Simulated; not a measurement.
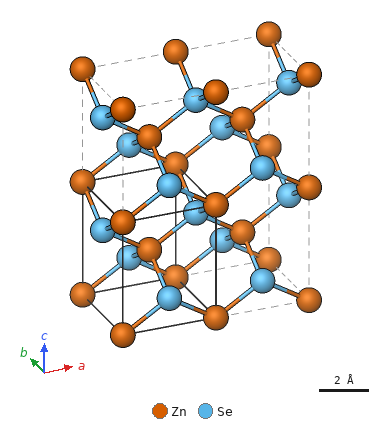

This ball-and-stick model is shown from a general direction. The solid box is one conventional unit cell, and 2×1×2 cells are shown.

The formula is ZnSe. Its lattice is body-centred tetragonal, its space group I-4m2 (No. 119). Content of the cell: 2 Zn, 2 Se (Z = 2). Around each Zn lie four Se in a distorted tetrahedral arrangement at about 2.5 Å. Each Se has four Zn in a distorted tetrahedral arrangement at about 2.5 Å. The bonds build a three-dimensional framework.

The structure comes from a structure listed in the Materials Project. Later steps of the study changed the cell or its atoms. It was the input of a calculation with the program.

Time and hardware: the run behind this (2 SCF iterations) took 17 s on one thread of Intel Xeon 6975P-C (Granite Rapids). Shared host; development build.
